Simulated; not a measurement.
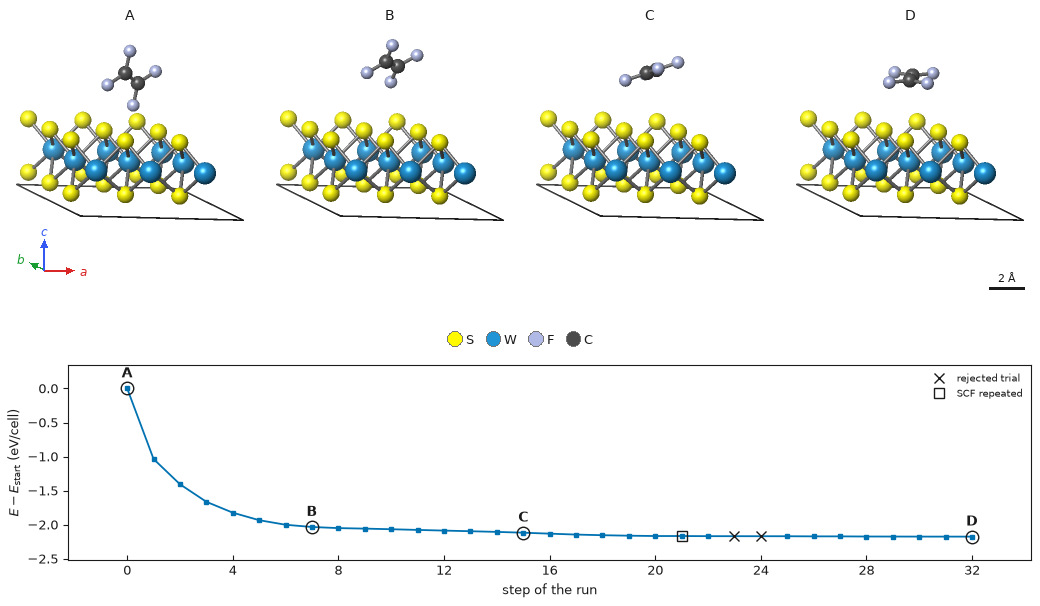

Frames of a constrained relaxation of a slab of composition W9C2S18F4 (cut from the R3m phase), marked on the history of the run. Style: ball-and-stick. Shown: the cell of the calculation, outlined in the plane, without the vacuum (origin shifted), slightly off an axis.

Case: 1 C2F4 a cell, tilted, over a hollow S-S-S site. The slab is the (0 0 1) face of WS2 with C2F4 on it. 9 atoms are held fixed.

Theory: DFT PBE+D3(BJ), scalar-relativistic, plane waves, PAW. Settings: plane-wave cutoff 420 eV; k-point mesh 2 × 2 × 1; occupations gaussian; smearing width 0.05 eV; no spin polarisation; dipole correction; atoms relaxed in a fixed cell; force threshold 0.04 eV/Å; at most 100 steps.

Question: Describe the path.

Answer: After 29 accepted moves (32 points after the start) the energy has fallen by 2.175 eV per cell of the calculation. Largest force component: 4.8 eV/Å at the start, 0.023 eV/Å at the end. The line search rejected the trial steps at points 23, 24 of the run, counted from 0. 1 step only repeated the SCF at the same geometry. The forces were under the threshold at step 20 (counted from 0), but the run went on from there. The largest move is that of an F atom, 2.39 Å at 48° to the normal (−c side). Largest moves by element: F 2.39 Å, C 0.81 Å. S and W stay in place. The lattice vectors keep their values. Near-neighbour distances that change, for instance: C–F 1.359 → 1.327 Å. Among the angles between lasting bonds that change: F–C–F 119.5° → 113.3°, F–C–F 119.5° → 113.3°, C–C–F 120.2° → 123.3°. Cost: 4.4 min on 4 threads of AMD EPYC 9R45 96-Core Processor (Zen 5) (shared host), peak memory 5.8 GiB. From step 0 to 7: an F atom moves most (1.36 Å), energy −2.034 eV per cell of the calculation. From step 7 to 15: an F atom moves most (1.49 Å), energy −83.7 meV per cell of the calculation. From step 15 to 32: an F atom moves most (1.11 Å), energy −57.7 meV per cell of the calculation.
